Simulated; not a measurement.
**Geometry relaxation of BaGaGeH (part 1 of 2)**

- system: BaGaGeH (P3m1, 4 atoms in the cell)
- method: DFT, PBE, plane waves, PAW, no spin polarisation

The structure derives from an entry of the Crystallography Open Database. Some settings of this run were made unusual or wrong on purpose. Figures and captions count atoms from 1; the log counts them from 0 in places.

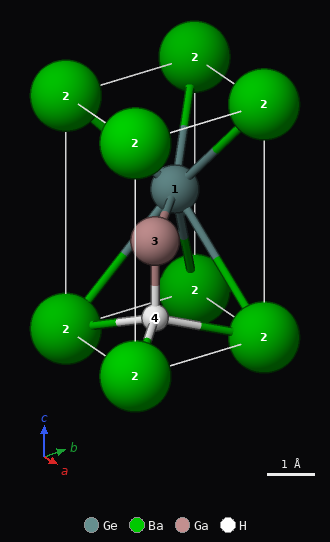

Figure 1. The starting structure (ball-and-stick view of the reduced cell, seen slightly off an axis; atoms are numbered from 1 in the order of the input).

Input:
```yaml
crystal:
  lattice:
    - [2.160975, 3.742917, 0.0]
    - [-2.160975, 3.742917, 0.0]
    - [0.0, 0.0, 5.174593]
  atoms:
    - { symbol: Ge, position: [0.3333, 0.3334, 0.4437] }
    - { symbol: Ba, position: [0.0, 0.0, 0.0] }
    - { symbol: Ga, position: [0.6667, 0.6666, 0.5432] }
    - { symbol: H, position: [0.6667, 0.6666, 0.873] }
  symmetry: { tolerance: 0.0003 }
kpoints:
  mp_grid: { grid: [5, 5, 4], shift: [0, 0, 0] }
magnetization:
  spin_polarized: false
scf:
  occupations: { method: gaussian, width: 0.0495 }
  convergence: { dr2_threshold: 1.0e-20 }
  max_iter: 60
hamiltonian:
  pseudopotentials: { kind: paw }
  xc: pbe
basis:
  ecutwfc: 420
output:
  forces: true
  stress: true
  eigenvalues: true
relax:
  max_steps: 40
  cell: {}
```

Machine: 1 thread of Intel Xeon (Sapphire Rapids), 10 GiB of memory available, shared host.

Launched with:
```bash
dft run input.yaml --threads 1 --pin off --max-ram 2560MiB --backend cpu --events-out ev --progress --plain --runs-dir out
```

What the program printed:
```
Warning: the atoms were moved onto the symmetric positions of the space group found under crystal.symmetry.tolerance 3.0e-4 (fractional; no operation is sought that the atoms, as they stand in a round, miss by more than twice it, and no atom is moved by as much as it), and the run uses the moved positions. Before a round's move an operation carried an atom to 5.40e-4 Å from where it should land, the largest such distance. Atom 0 (counting from 0) moved farthest, by 2.50e-4 Å; the longest move in fractions of the cell, of whichever atom, is 0.24 of the tolerance, in 1 round. To run the atoms as typed, lower crystal.symmetry.tolerance until the operations that they miss are no longer found, or set crystal.symmetry.detect: false (a key that needs symmetry detection or time reversal refuses this as the deck is read). The positions used, in the order of the run's atom list: position: [0.3333333333333333, 0.3333333333333333, 0.4437]; position: [-5.088635133924935e-17, 3.700856353143489e-17, 0.0]; position: [0.6666666666666666, 0.6666666666666667, 0.5432]; position: [0.6666666666666666, 0.6666666666666667, 0.873]; The lattice was moved too: crystal.lattice keeps the space group found at crystal.symmetry.tolerance 3.0e-4 only nearly: the operation that it misses by the most changes a squared length by the fraction 6.91e-7. The run uses the lattice that is a stretch of the typed one, with no rotation, onto the one that keeps every operation to a double's rounding (on a very oblique basis the stretch itself rounds by more); the deck's lattice vector that moved farthest moved by 8.62e-7 Å. To run the lattice as typed, set crystal.symmetry.tolerance under 6.91e-7, the least fraction by which an operation that the lattice misses changes a squared length (the same key also sets how far an atom may lie from its image, so lowering it can lose operations that the atoms keep only within it), or set crystal.symmetry.detect: false, as for the atoms. crystal.lattice made exact, in Å and degrees: [[2.1609745687522564, 3.7429177469431516, 0.0], [-2.1609745687522564, 3.7429177469431516, 0.0], [0.0, 0.0, 5.174593]]. Pasted over the deck's crystal.lattice, beside positions in fractional coordinates, it runs the same cell (given as lengths and angles, that cell in the form's own orientation, a rigid turn of the misfit's size from the one run here, for which a checkpoint.post_process_only pass over this run's state can be refused: where this run relaxes nothing, give such a pass this deck's own crystal.lattice, as typed; behind a relaxation, as crystal.lattice, the state's own cell, identity.cell in its checkpoint.json), and a matrix so pasted ends this notice, except on a very skew basis of the lattice, where the rounding of the pasted numbers themselves can read as a misfit: the cell is then moved again, and that move is told again. The lattice as run is in this notice's lattice.as_run_ang field (Run.prep()["deck_notices"] in Python, the deck_notice line of an events file, deck_notices of dft run --dry-run=json, or deck_notices in record.json in the deck's checkpoint.write directory).
The last accepted step is kept in [file] (removed where the run ends without a failure and the disk answers)
Engine: dft, x86_64-unknown-linux-gnu
Pseudopotentials: kind: paw
Pseudopotential: Ge, paw, valence charge 14, recommended cutoff 420 eV (normal), Ge.paw
Pseudopotential: Ba, paw, valence charge 10, recommended cutoff 420 eV (normal), Ba.paw
Pseudopotential: Ga, paw, valence charge 13, recommended cutoff 420 eV (normal), Ga.paw
Pseudopotential: H, paw, valence charge 1, recommended cutoff 420 eV (normal), H.paw
Functional definition: PBE
  parameter kappa = 0.804
  parameter beta = 0.06672455060314922
  exchange = pbe_x(kappa = kappa, mu = beta*pi^2/3)
  correlation = pbe_c(beta = beta)
Crystal: 4 atoms, lattice volume = 83.708 Å³
Basis set: ecut = 420 eV, 1643 PW (Γ), exchange–correlation on 60×60×72 points (8 copies of the dense FFT grid, shifted against one another)
Bands: 23, of which v1, the nominal top of the filled ones, is band 19 counted from 1 (18 counted from 0)
Symmetry: 6 space group operations
Space group: P3m1 (ITA 156), of the structure as read, at distance tolerance 1.3e-3 Å
k-points: 17 of 100 (time reversal used)
Non-local potential: Ge, projectors of the file, l = 0: 2, l = 1: 2, l = 2: 3, l = 3: 1
Non-local potential: Ba, projectors of the file, l = 0: 3, l = 1: 2, l = 2: 2, l = 3: 2
Non-local potential: Ga, projectors of the file, l = 0: 2, l = 1: 2, l = 2: 3, l = 3: 1
Non-local potential: H, projectors of the file, l = 0: 2, l = 1: 1
PAW form: soft (Blöchl's): semilocal exchange-correlation on the pseudo side does not see the compensation charge
PAW one-centre angular grid: Ge, 590 points (default); XC on 64 Gauss nodes
PAW one-centre angular grid: Ba, 194 points (default); XC on 64 Gauss nodes
PAW one-centre angular grid: Ga, 590 points (default); XC on 64 Gauss nodes
PAW one-centre angular grid: H, 110 points (default); XC on 64 Gauss nodes
Initial density: superposition of atomic densities (neutral atoms: chi_scale 0, normalization atom), corrected by the library's trained network
Initial wavefunctions: pseudopotential atomic-orbital guess
Functional: x = pbe(κ = 0.804, μ = 0.2195149727645171), c = pbe(β = 0.06672455060314922)
SCF iter   1: F=—  HF=-14045.411926 eV  |F-HF|=—  |Δ(HF+E_count)|=         —  Δρ=1.42e-3  dr2=1.97e-3  ethr=1.77e-3  ⟨swp⟩=7.8  Hψ=2044  notcnv=0
preconditioner: auto → Resta (q_TF=auto, 2.392 Å⁻¹)  ε∞=3.1  [insulator: Δε(μ)=0.273 eV  Ē_g=16.817 eV  σ=0.050 eV  W_gap=1.00  n_scr=20 (ndim 8)  ℏωp=24.4 eV  f_vac=0.000  D(μ)=0.00/eV (n_scr^D=0)  ε∞_Penn≈3.1]
SCF iter   2: F=—  HF=-14045.410630 eV  |F-HF|=—  |Δ(HF+E_count)|=   1.30e-3  Δρ=9.23e-4  dr2=7.03e-4  ethr=5.18e-6  ⟨swp⟩=2.0  Hψ=809  notcnv=0
SCF iter   3: F=—  HF=-14045.410618 eV  |F-HF|=—  |Δ(HF+E_count)|=   1.25e-5  Δρ=3.89e-4  dr2=1.57e-4  ethr=1.85e-6  ⟨swp⟩=2.2  Hψ=648  notcnv=0
SCF iter   4: F=—  HF=-14045.410623 eV  |F-HF|=—  |Δ(HF+E_count)|=   5.22e-6  Δρ=9.38e-5  dr2=1.12e-5  ethr=4.12e-7  ⟨swp⟩=2.0  Hψ=611  notcnv=0
SCF iter   5: F=—  HF=-14045.410628 eV  |F-HF|=—  |Δ(HF+E_count)|=   5.08e-6  Δρ=4.30e-5  dr2=1.59e-6  ethr=2.94e-8  ⟨swp⟩=2.0  Hψ=697  notcnv=0
SCF iter   6: F=—  HF=-14045.410630 eV  |F-HF|=—  |Δ(HF+E_count)|=   2.63e-6  Δρ=1.81e-5  dr2=2.70e-7  ethr=4.19e-9  ⟨swp⟩=2.0  Hψ=697  notcnv=0
SCF iter   7: F=—  HF=-14045.410630 eV  |F-HF|=—  |Δ(HF+E_count)|=   1.00e-8  Δρ=4.55e-6  dr2=1.46e-8  ethr=7.11e-10  ⟨swp⟩=2.0  Hψ=697  notcnv=0
SCF iter   8: F=—  HF=-14045.410630 eV  |F-HF|=—  |Δ(HF+E_count)|=   2.26e-8  Δρ=1.02e-6  dr2=8.98e-10  ethr=3.85e-11  ⟨swp⟩=2.0  Hψ=539  notcnv=0
SCF iter   9: F=—  HF=-14045.410630 eV  |F-HF|=—  |Δ(HF+E_count)|=  9.50e-10  Δρ=2.52e-7  dr2=5.92e-11  ethr=2.36e-12  ⟨swp⟩=2.0  Hψ=528  notcnv=0
SCF iter  10: F=—  HF=-14045.410630 eV  |F-HF|=—  |Δ(HF+E_count)|=  3.64e-12  Δρ=2.95e-8  dr2=4.30e-13  ethr=1.56e-13 (applied; sched 1.00e-12)  ⟨swp⟩=2.0  Hψ=699  notcnv=0
SCF iter  11: F=—  HF=-14045.410630 eV  |F-HF|=—  |Δ(HF+E_count)|=    0.00e0  Δρ=7.63e-9  dr2=5.19e-14  ethr=1.13e-15 (applied; sched 1.00e-12)  ⟨swp⟩=2.0  Hψ=710  notcnv=0
SCF iter  12: F=—  HF=-14045.410630 eV  |F-HF|=—  |Δ(HF+E_count)|=    0.00e0  Δρ=3.38e-9  dr2=7.52e-15  ethr=1.37e-16 (applied; sched 1.00e-12)  ⟨swp⟩=2.0  Hψ=697  notcnv=0
SCF iter  13: F=—  HF=-14045.410630 eV  |F-HF|=—  |Δ(HF+E_count)|=  3.64e-12  Δρ=6.10e-10  dr2=3.19e-16  ethr=1.98e-17 (applied; sched 1.00e-12)  ⟨swp⟩=2.0  Hψ=697  notcnv=0
SCF iter  14: F=—  HF=-14045.410630 eV  |F-HF|=—  |Δ(HF+E_count)|=  3.64e-12  Δρ=2.50e-10  dr2=5.17e-17  ethr=9.19e-19 (applied; sched 1.00e-12)  ⟨swp⟩=2.0  Hψ=702  notcnv=0
SCF iter  15: F=—  HF=-14045.410630 eV  |F-HF|=—  |Δ(HF+E_count)|=    0.00e0  Δρ=6.04e-11  dr2=2.99e-18  ethr=9.19e-19 (applied; sched 1.00e-12)  ⟨swp⟩=1.2  Hψ=430  notcnv=0
SCF iter  16: F=—  HF=-14045.410630 eV  |F-HF|=—  |Δ(HF+E_count)|=  5.46e-12  Δρ=2.16e-11  dr2=4.16e-19  ethr=9.19e-19 (applied; sched 1.00e-12)  ⟨swp⟩=1.0  Hψ=391  notcnv=0
SCF iter  17: F=—  HF=-14045.410630 eV  |F-HF|=—  |Δ(HF+E_count)|=  1.82e-12  Δρ=6.66e-12  dr2=3.47e-20  ethr=9.19e-19 (applied; sched 1.00e-12)  ⟨swp⟩=1.0  Hψ=391  notcnv=0
SCF iter  18: F=—  HF=-14045.410630 eV  |F-HF|=—  |Δ(HF+E_count)|=    0.00e0  Δρ=2.95e-12  dr2=6.26e-21  ethr=1.00e-12  ⟨swp⟩=1.0  Hψ=459  notcnv=0
SCF iter  19: F=-14045.410630 eV  HF=-14045.410630 eV  |F-HF|=1.82e-12  |Δ(HF+E_count)|=    0.00e0  Δρ=1.32e-12  dr2=1.01e-21  ethr=1.00e-12  ⟨swp⟩=1.0  Hψ=459  notcnv=0
SCF 1 converged in 19 iterations: F = -14045.410630 eV  dr2 = 1.01e-21
  greatest PAW one-centre occupation: 0.998 electrons in one spin orbital (limit 2), on the Ge atom at site 0 (counted from 0), in its partial waves of l = 2
relax step   1: F+E_penalty+E_count = -14045.41063049 eV  Δ(F+E_penalty+E_count) = +0.000e0 eV  max|allowed force component| = 1.695e-1 eV/Å  Δτ_max = 0.0000 Å  P = +1.760 GPa  Ω = 83.708 Å³  (19 SCF iters, accepted)
Crystal: 4 atoms, lattice volume = 88.792 Å³
Basis set: ecut = 420 eV, 1751 PW (Γ), exchange–correlation on 60×60×72 points (8 copies of the dense FFT grid, shifted against one another)
Initial density: handed on by an earlier stage of this run
Initial wavefunctions: those handed on with the density
iter 1 solved again at ethr=2.69e-4 eV; its pass at ethr=3.10e-3 eV (dr2=1.02e-1 eV) is discarded
SCF iter   1: F=—  HF=-14045.398890 eV  |F-HF|=—  |Δ(HF+E_count)|=         —  Δρ=6.44e-3  dr2=1.03e-1  ethr=2.69e-4  ⟨swp⟩=1.1  Hψ=2526  notcnv=0
preconditioner: auto → Resta (q_TF=auto, 2.368 Å⁻¹)  ε∞=3.0  [insulator: Δε(μ)=0.279 eV  Ē_g=16.805 eV  σ=0.050 eV  W_gap=1.00  n_scr=20 (ndim 8)  ℏωp=23.6 eV  f_vac=0.000  D(μ)=0.00/eV (n_scr^D=0)  ε∞_Penn≈3.0]
SCF iter   2: F=—  HF=-14045.373764 eV  |F-HF|=—  |Δ(HF+E_count)|=   2.51e-2  Δρ=3.38e-3  dr2=1.99e-2  ethr=2.69e-4  ⟨swp⟩=3.1  Hψ=548  notcnv=0
SCF iter   3: F=—  HF=-14045.369406 eV  |F-HF|=—  |Δ(HF+E_count)|=   4.36e-3  Δρ=1.30e-3  dr2=1.12e-3  ethr=5.23e-5  ⟨swp⟩=2.1  Hψ=682  notcnv=0
SCF iter   4: F=—  HF=-14045.368458 eV  |F-HF|=—  |Δ(HF+E_count)|=   9.48e-4  Δρ=4.79e-4  dr2=2.00e-4  ethr=2.94e-6  ⟨swp⟩=2.1  Hψ=735  notcnv=0
SCF iter   5: F=—  HF=-14045.368475 eV  |F-HF|=—  |Δ(HF+E_count)|=   1.71e-5  Δρ=9.93e-5  dr2=9.60e-6  ethr=5.25e-7  ⟨swp⟩=3.0  Hψ=720  notcnv=0
SCF iter   6: F=—  HF=-14045.368441 eV  |F-HF|=—  |Δ(HF+E_count)|=   3.41e-5  Δρ=3.54e-5  dr2=1.07e-6  ethr=2.53e-8  ⟨swp⟩=2.0  Hψ=697  notcnv=0
SCF iter   7: F=—  HF=-14045.368443 eV  |F-HF|=—  |Δ(HF+E_count)|=   2.02e-6  Δρ=1.60e-5  dr2=1.89e-7  ethr=2.81e-9  ⟨swp⟩=2.0  Hψ=697  notcnv=0
SCF iter   8: F=—  HF=-14045.368443 eV  |F-HF|=—  |Δ(HF+E_count)|=   1.21e-7  Δρ=3.27e-6  dr2=1.03e-8  ethr=4.96e-10  ⟨swp⟩=2.0  Hψ=697  notcnv=0
SCF iter   9: F=—  HF=-14045.368443 eV  |F-HF|=—  |Δ(HF+E_count)|=   1.14e-8  Δρ=6.19e-7  dr2=3.26e-10  ethr=2.72e-11  ⟨swp⟩=2.0  Hψ=715  notcnv=0
SCF iter  10: F=—  HF=-14045.368443 eV  |F-HF|=—  |Δ(HF+E_count)|=  3.13e-10  Δρ=1.43e-7  dr2=1.60e-11  ethr=8.58e-13 (applied; sched 1.00e-12)  ⟨swp⟩=2.0  Hψ=697  notcnv=0
SCF iter  11: F=—  HF=-14045.368443 eV  |F-HF|=—  |Δ(HF+E_count)|=  2.00e-11  Δρ=3.83e-8  dr2=1.42e-12  ethr=4.22e-14 (applied; sched 1.00e-12)  ⟨swp⟩=2.0  Hψ=559  notcnv=0
SCF iter  12: F=—  HF=-14045.368443 eV  |F-HF|=—  |Δ(HF+E_count)|=    0.00e0  Δρ=8.59e-9  dr2=4.04e-14  ethr=3.75e-15 (applied; sched 1.00e-12)  ⟨swp⟩=2.0  Hψ=710  notcnv=0
SCF iter  13: F=—  HF=-14045.368443 eV  |F-HF|=—  |Δ(HF+E_count)|=  1.82e-12  Δρ=2.90e-9  dr2=7.60e-15  ethr=1.06e-16 (applied; sched 1.00e-12)  ⟨swp⟩=2.0  Hψ=703  notcnv=0
SCF iter  14: F=—  HF=-14045.368443 eV  |F-HF|=—  |Δ(HF+E_count)|=    0.00e0  Δρ=8.48e-10  dr2=6.77e-16  ethr=2.00e-17 (applied; sched 1.00e-12)  ⟨swp⟩=2.2  Hψ=686  notcnv=0
SCF iter  15: F=—  HF=-14045.368443 eV  |F-HF|=—  |Δ(HF+E_count)|=  3.64e-12  Δρ=2.07e-10  dr2=5.33e-17  ethr=1.78e-18 (applied; sched 1.00e-12)  ⟨swp⟩=2.0  Hψ=669  notcnv=0
SCF iter  16: F=—  HF=-14045.368443 eV  |F-HF|=—  |Δ(HF+E_count)|=  3.64e-12  Δρ=5.41e-11  dr2=2.87e-18  ethr=9.19e-19 (applied; sched 1.00e-12)  ⟨swp⟩=2.9  Hψ=637  notcnv=0
SCF iter  17: F=—  HF=-14045.368443 eV  |F-HF|=—  |Δ(HF+E_count)|=    0.00e0  Δρ=2.22e-11  dr2=3.38e-19  ethr=9.19e-19 (applied; sched 1.00e-12)  ⟨swp⟩=1.0  Hψ=391  notcnv=0
SCF iter  18: F=—  HF=-14045.368443 eV  |F-HF|=—  |Δ(HF+E_count)|=    0.00e0  Δρ=5.14e-12  dr2=2.51e-20  ethr=9.19e-19 (applied; sched 1.00e-12)  ⟨swp⟩=1.0  Hψ=391  notcnv=0
SCF iter  19: F=-14045.368443 eV  HF=-14045.368443 eV  |F-HF|=7.28e-12  |Δ(HF+E_count)|=    0.00e0  Δρ=1.38e-12  dr2=1.59e-21  ethr=1.00e-12  ⟨swp⟩=1.1  Hψ=461  notcnv=0
SCF 2 converged in 19 iterations: F = -14045.368443 eV  dr2 = 1.59e-21
[... from here on the iterations of each SCF are left out, up to the last one ...]
relax step   2: F+E_penalty+E_count = -14045.36844323 eV  Δ(F+E_penalty+E_count) = +4.219e-2 eV  max|allowed force component| = 4.834e-1 eV/Å  Δτ_max = 0.1381 Å  P = -0.519 GPa  Ω = 88.792 Å³  energy of the carried Pulay correction = -1.288e-3 eV  (19 SCF iters, rejected (line search))
Crystal: 4 atoms, lattice volume = 86.765 Å³
Basis set: ecut = 420 eV, 1715 PW (Γ), exchange–correlation on 60×60×72 points (8 copies of the dense FFT grid, shifted against one another)
preconditioner: auto → Resta (q_TF=auto, 2.378 Å⁻¹)  ε∞=3.1  [insulator: Δε(μ)=0.075 eV  Ē_g=16.659 eV  σ=0.050 eV  W_gap=0.69  n_scr=20 (ndim 8)  ℏωp=23.9 eV  f_vac=0.000  D(μ)=0.42/eV (n_scr^D=0)  ε∞_Penn≈3.1]
SCF 3 converged in 19 iterations: F = -14045.423289 eV  dr2 = 2.68e-21
relax step   3: F+E_penalty+E_count = -14045.42328948 eV  Δ(F+E_penalty+E_count) = -1.266e-2 eV  max|allowed force component| = 1.892e-1 eV/Å  Δτ_max = 0.0409 Å  P = -0.121 GPa  Ω = 86.765 Å³  energy of the carried Pulay correction = -7.835e-4 eV  (19 SCF iters, accepted)
Crystal: 4 atoms, lattice volume = 86.272 Å³
preconditioner: auto → Resta (q_TF=auto, 2.380 Å⁻¹)  ε∞=3.1  [insulator: Δε(μ)=0.152 eV  Ē_g=16.734 eV  σ=0.050 eV  W_gap=0.97  n_scr=20 (ndim 8)  ℏωp=24.0 eV  f_vac=0.000  D(μ)=0.07/eV (n_scr^D=0)  ε∞_Penn≈3.1]
SCF 4 converged in 18 iterations: F = -14045.426822 eV  dr2 = 1.65e-21
relax step   4: F+E_penalty+E_count = -14045.42682175 eV  Δ(F+E_penalty+E_count) = -3.532e-3 eV  max|allowed force component| = 8.748e-2 eV/Å  Δτ_max = 0.0115 Å  P = +0.149 GPa  Ω = 86.272 Å³  energy of the carried Pulay correction = -6.591e-4 eV  (18 SCF iters, accepted)
Crystal: 4 atoms, lattice volume = 86.752 Å³
preconditioner: auto → Resta (q_TF=auto, 2.378 Å⁻¹)  ε∞=3.0  [insulator: Δε(μ)=0.063 eV  Ē_g=16.728 eV  σ=0.050 eV  W_gap=0.62  n_scr=20 (ndim 8)  ℏωp=23.9 eV  f_vac=0.000  D(μ)=0.45/eV (n_scr^D=0)  ε∞_Penn≈3.0]
SCF 5 converged in 18 iterations: F = -14045.428143 eV  dr2 = 3.27e-21
relax step   5: F+E_penalty+E_count = -14045.42814260 eV  Δ(F+E_penalty+E_count) = -1.321e-3 eV  max|allowed force component| = 4.978e-2 eV/Å  Δτ_max = 0.0249 Å  P = -0.015 GPa  Ω = 86.752 Å³  energy of the carried Pulay correction = -7.802e-4 eV  (18 SCF iters, accepted)
Crystal: 4 atoms, lattice volume = 86.688 Å³
preconditioner: auto → Resta (q_TF=auto, 2.378 Å⁻¹)  ε∞=3.0  [insulator: Δε(μ)=0.131 eV  Ē_g=16.720 eV  σ=0.050 eV  W_gap=0.94  n_scr=20 (ndim 8)  ℏωp=23.9 eV  f_vac=0.000  D(μ)=0.12/eV (n_scr^D=0)  ε∞_Penn≈3.0]
SCF 6 converged in 16 iterations: F = -14045.428876 eV  dr2 = 5.52e-21
```

Time and hardware: the run behind this (4 atoms in its input) took 52 s on one thread of Intel Xeon Platinum 8488C (Sapphire Rapids). The machine was shared, and the program was a development build.
